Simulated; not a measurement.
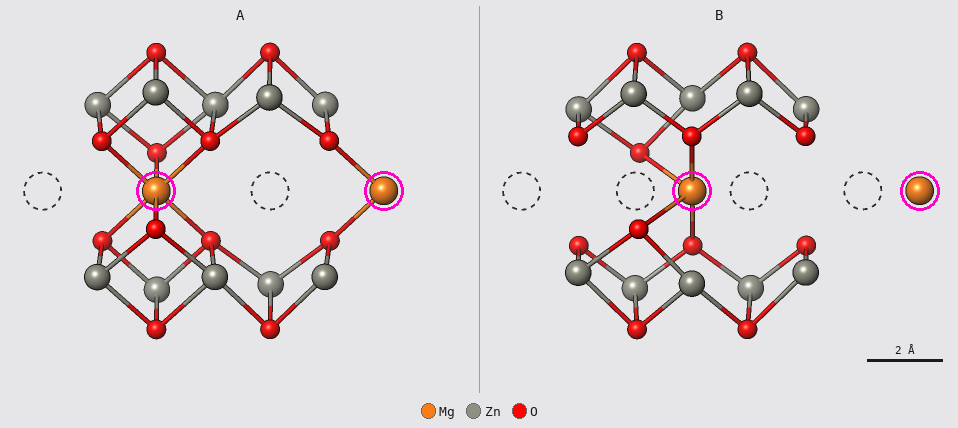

A vacancy jump of magnesium in MgZn2O3 (P-3m1 phase), in a cell of charge −2 (on a uniform background) with 23 atoms, whose images lie 6.1 Å apart. One frame is the relaxed vacancy; in the other the neighbouring Mg atom (ringed) was set half-way along its jump of 3.05 Å and all atoms were relaxed in the symmetry of that start. Dashed circles mark empty sites. Style: ball-and-stick. Shown: the slice 3.8 Å thick through the jump, out to 4.7 Å from its middle, across the jump.

All numbers below come from an electronic-structure code, DFT PBE, scalar-relativistic, plane waves, PAW. (plane-wave cutoff 420 eV; k-point mesh 6 × 6 × 4; occupations gaussian; smearing width 0.05 eV; no spin polarisation; atoms relaxed in a fixed cell; force threshold 0.02 eV/Å).

Question: Which frame is the half-way one, and how far apart are the two in energy?

Answer: Frame B is the half-way start after relaxation. It lies 1.47 eV above the relaxed vacancy. The atom stays half-way, on the straight line. The symmetry of the start was kept and can hold it there, so for a path with one hump at the middle this is the barrier or an upper bound to it. There it has 2 O as nearest neighbours, the closest at 1.86 Å. The gap on the mesh is 1.31 eV with the relaxed vacancy and 1.33 eV half-way.

Limits of the set-up: the periodic images lie only 6.1 Å apart, so the values are limited by the cell's size; the cell is charged, on a uniform background, and energies carry no finite-size correction.

Timing: of two of the runs behind this (PBE relaxation; inputs of 23 atoms), the shorter needed 93 s of wall time and the longer 3.8 min, on 4 threads of Arm Neoverse V2. Launch command: `dft run input.yaml --threads 4 --pin off --max-ram 9216MiB --backend cpu --events-out ev --progress --plain --runs-dir out`. The hosts were shared with other jobs. The program was a development build.
